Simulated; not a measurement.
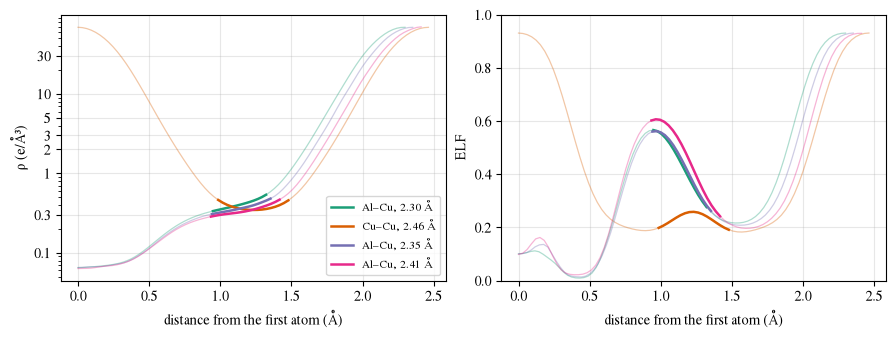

The picture shows: AlCu. Valence pseudo-density and ELF along straight lines between neighbouring atoms. Thin, pale parts lie inside the atomic spheres.

Space group C2/m; changed on purpose from its base cell (strain -0.080 along x and y, +0.080 along z, atoms carried along); not relaxed (largest force 0.9 eV/Å); computed pressure about 17 GPa in this cell; computed without spin polarisation.

The calculation used DFT PBEsol, scalar-relativistic, plane waves, PAW.

In a PAW calculation such maps are meaningful between the atoms, not at the nuclei.

```yaml
crystal:
  lattice:
    - [10.98851, 0.00000, 0.02876]
    - [0.00000, 3.73399, 0.00000]
    - [-3.59555, 0.00000, 6.05234]
  atoms:
    - { symbol: Al, position: [0.00000, 0.50000, 0.50000] }
    - { symbol: Al, position: [0.50000, 0.00000, 0.50000] }
    - { symbol: Al, position: [0.15525, 0.00000, 0.85085] }
    - { symbol: Al, position: [0.65525, 0.50000, 0.85085] }
    - { symbol: Al, position: [0.34475, 0.50000, 0.14915] }
    - { symbol: Al, position: [0.84475, 0.00000, 0.14915] }
    - { symbol: Al, position: [0.37775, 0.00000, 0.76131] }
    - { symbol: Al, position: [0.87775, 0.50000, 0.76131] }
    - { symbol: Al, position: [0.12225, 0.50000, 0.23869] }
    - { symbol: Al, position: [0.62225, 0.00000, 0.23869] }
    - { symbol: Cu, position: [0.00000, 0.00000, 0.00000] }
    - { symbol: Cu, position: [0.50000, 0.50000, 0.00000] }
    - { symbol: Cu, position: [0.25812, 0.00000, 0.27702] }
    - { symbol: Cu, position: [0.75812, 0.50000, 0.27702] }
    - { symbol: Cu, position: [0.24188, 0.50000, 0.72298] }
    - { symbol: Cu, position: [0.74188, 0.00000, 0.72298] }
    - { symbol: Cu, position: [0.10952, 0.00000, 0.44643] }
    - { symbol: Cu, position: [0.60952, 0.50000, 0.44643] }
    - { symbol: Cu, position: [0.39048, 0.50000, 0.55357] }
    - { symbol: Cu, position: [0.89048, 0.00000, 0.55357] }
```

Compare the contacts.

Answer. Al–Cu (2.30 Å): ρ is about 0.41 e/Å³ halfway; the ELF is about 0.45 at the midpoint.
Cu–Cu (2.46 Å): ρ is about 0.35 e/Å³ halfway; the ELF is about 0.25 at the midpoint; no localised pair shows between them.
Al–Cu (2.35 Å): ρ is about 0.37 e/Å³ halfway; the ELF is about 0.40 at the midpoint.
Al–Cu (2.41 Å): ρ is about 0.34 e/Å³ halfway; the ELF peaks at about 0.60 between the atoms.

Time and hardware: the PBEsol single point behind this (10 atoms in its input) took 45 s of wall time on 2 threads of virtual AMD Turin (Zen 5), with a peak memory of 1.4 GiB. The command was `dft run input.yaml --threads 2 --pin off --max-ram 5120MiB --backend cpu --events-out ev --progress --plain --runs-dir out`. The host was shared, so the time is rough. The program was a development build.
